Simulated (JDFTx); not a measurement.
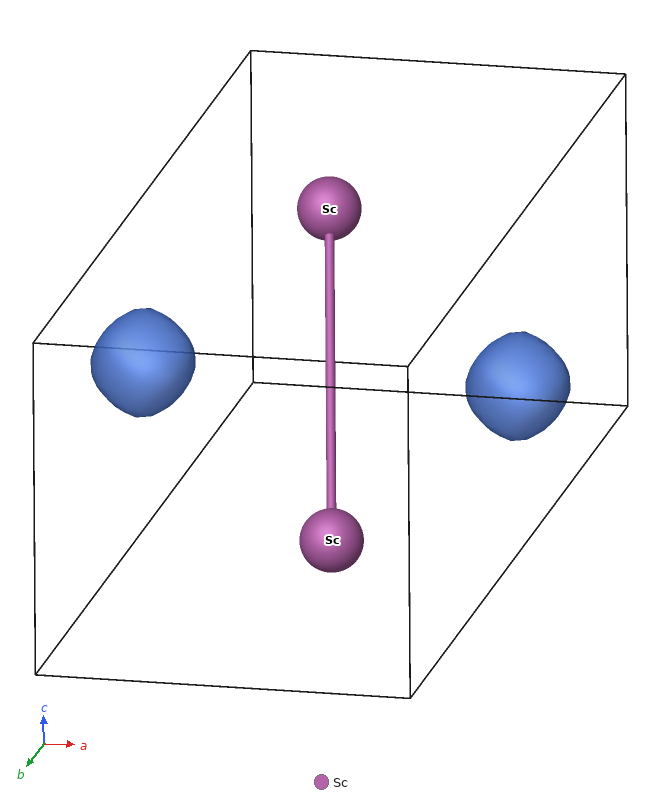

Sc. Isosurface of the electron localisation function at 0.7 (blue), seen at an oblique angle. Only the valence region is drawn (cores and ρ < 0.01 e/Å³ removed). Sticks mark near contacts.

Space group P-1; changed on purpose from its base cell (cell strained at random at fixed volume); computed pressure about 4 GPa in this cell.

These are results of Kohn-Sham DFT of a periodic cell, PBE, PseudoDojo-SR-PBE-0.5-standard in JDFTx 1.7.0 (patched build), not measurements.

```
Sc
1.0
     2.21212    2.22582    0.01281
    -2.22380    0.02448    2.28248
     2.26012   -2.27381    0.01184
Sc
1
Direct
  0.50000 0.50000 0.00000
```

**Where are the electrons localised?**

The ELF exceeds this value in one pocket between the atoms, centred on no nucleus (multi-centre or interstitial), counted in one cell of 1 atoms. Any copies at cell faces, edges or corners count once. There are no localised bonds or lone pairs at this value.

Values along some short contacts:
Sc–Sc (3.14 Å): the ELF is about 0.20 at the midpoint (no localised pair shows between them). Sc–Sc (3.19 Å): the ELF is about 0.25 at the midpoint: no shared electron pair shows on this line.

Cost: the PBE single point behind this took 7.3 min (wall time) on one thread of Arm Neoverse V1. Command: `jdftx -c 1 -i Sc.in -o Sc.out`. The host was shared with other jobs.
